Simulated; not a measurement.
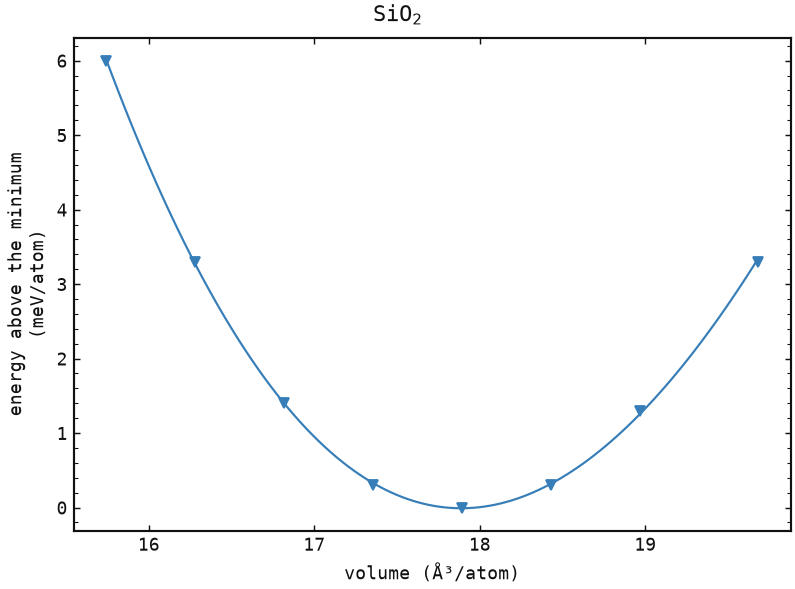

The figure shows the energy above the minimum against volume for SiO₂, space group R-3 (No. 148).

The given structure:
```yaml
crystal:
  lattice:
    - [6.25656, 3.61223, 2.37496]
    - [-6.25656, 3.61223, 2.37496]
    - [0.00000, -7.22445, 2.37496]
  atoms:
    - { symbol: Si, position: [0.21538, 0.73152, 0.94581] }
    - { symbol: Si, position: [0.73152, 0.94581, 0.21538] }
    - { symbol: Si, position: [0.78462, 0.26848, 0.05419] }
    - { symbol: Si, position: [0.26848, 0.05419, 0.78462] }
    - { symbol: Si, position: [0.94581, 0.21538, 0.73152] }
    - { symbol: Si, position: [0.05419, 0.78462, 0.26848] }
    - { symbol: O, position: [0.53521, 0.21785, 0.96638] }
    - { symbol: O, position: [0.83610, 0.15818, 0.19606] }
    - { symbol: O, position: [0.03362, 0.46479, 0.78215] }
    - { symbol: O, position: [0.46479, 0.78215, 0.03362] }
    - { symbol: O, position: [0.80394, 0.16390, 0.84182] }
    - { symbol: O, position: [0.84182, 0.80394, 0.16390] }
    - { symbol: O, position: [0.15818, 0.19606, 0.83610] }
    - { symbol: O, position: [0.16390, 0.84182, 0.80394] }
    - { symbol: O, position: [0.19606, 0.83610, 0.15818] }
    - { symbol: O, position: [0.78215, 0.03362, 0.46479] }
    - { symbol: O, position: [0.21785, 0.96638, 0.53521] }
    - { symbol: O, position: [0.96638, 0.53521, 0.21785] }
```

Method: third-order Birch-Murnaghan fit to density functional energies at scaled volumes of the given relaxed cell, shape and atoms relaxed at each volume; energies count from the fitted minimum; plane waves with PAW datasets, Γ-centred k mesh. Level: r2SCAN, no spin polarisation.

```json
{"setting": "wave cutoff", "value": "500 eV"}
{"setting": "k mesh", "value": "6×6×6"}
{"setting": "occupations", "value": "Gaussian"}
{"setting": "smearing width", "value": "0.02 eV"}
```

From this curve and the settings, what does the calculation give for the pressure and gap on the k mesh at the same points?

The pressure falls from 0.95 GPa at volume 15.744 Å³/atom to −0.56 GPa at 19.681 Å³/atom, and changes sign near 17.89 Å³/atom. The gap on the k mesh stays open and runs from 6.615 eV at volume 15.744 Å³/atom to 6.287 eV at 19.681 Å³/atom.

```json
{"volume (Å³/atom)": "15.744", "pressure (GPa)": "0.95", "gap on the k mesh (eV)": "6.615"}
{"volume (Å³/atom)": "16.281", "pressure (GPa)": "0.68", "gap on the k mesh (eV)": "6.562"}
{"volume (Å³/atom)": "16.818", "pressure (GPa)": "0.44", "gap on the k mesh (eV)": "6.516"}
{"volume (Å³/atom)": "17.355", "pressure (GPa)": "0.21", "gap on the k mesh (eV)": "6.476"}
{"volume (Å³/atom)": "17.891", "pressure (GPa)": "0.00", "gap on the k mesh (eV)": "6.441"}
{"volume (Å³/atom)": "18.428", "pressure (GPa)": "-0.19", "gap on the k mesh (eV)": "6.410"}
{"volume (Å³/atom)": "18.965", "pressure (GPa)": "-0.35", "gap on the k mesh (eV)": "6.384"}
{"volume (Å³/atom)": "19.681", "pressure (GPa)": "-0.56", "gap on the k mesh (eV)": "6.287"}
```

Keep in mind: xc potential rough in thin density.

Wall times with 18 atoms in the input, where recorded: r2SCAN fixed-volume relaxation (4 runs), 83 s to 1.7 min each; r2SCAN cell relaxation, 1.8 min. They ran on 4 threads of Intel Xeon 6975P-C (Granite Rapids). Launch command: `dft run input.yaml --threads 4 --pin off --max-ram 10240MiB --backend cpu --events-out ev --progress --plain --runs-dir out`. The times give a sense of scale, and aren't a controlled comparison. The hosts were shared, so the times are rough. The program was a development build.
